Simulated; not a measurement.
Start from this file.

```
CELL_PARAMETERS angstrom
5.19370 0.00000 0.00000
-2.59685 4.49788 0.00000
0.00000 0.00000 3.04546
ATOMIC_POSITIONS crystal
Na 0.00000 0.00000 0.00000
Hg 0.33333 0.66667 0.50000
Hg 0.66667 0.33333 0.50000
```

> Say what kind of structure these coordinates give.

Chemical formula NaHg2. The structure has P6/mmm (No. 191) symmetry and a primitive hexagonal lattice. Structure type: AlB₂ type. With Z = 1, the cell contains 1 Na, 2 Hg. Na is linked to twelve Hg and two Na (3.36 Å to Hg, 3.05 Å to Na). Hg is linked to six Na and five Hg (3.36 Å to Na, 3.00 to 3.05 Å to Hg). The bonds build a three-dimensional framework.

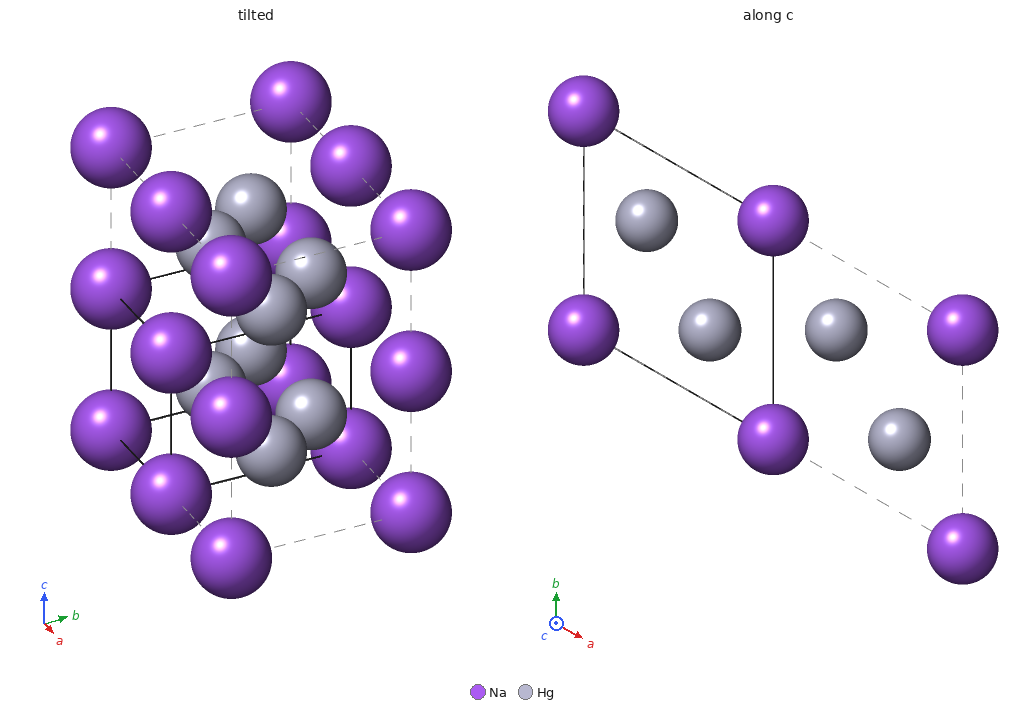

The crystal in a spheres-only representation, seen slightly off an axis and along the c axis. The solid frame is a single conventional unit cell within a 2×1×2 block. Colours: sodium purple, mercury light grey.

The structure comes from a structure as deposited in the Crystallography Open Database. The cell was then strained or its atoms displaced on purpose. A calculation with the program used it as input.

Cost: the PBEsol single point behind this (3 atoms in its input) took 22 s of wall time on one thread (processor not recorded). The program was a development build.
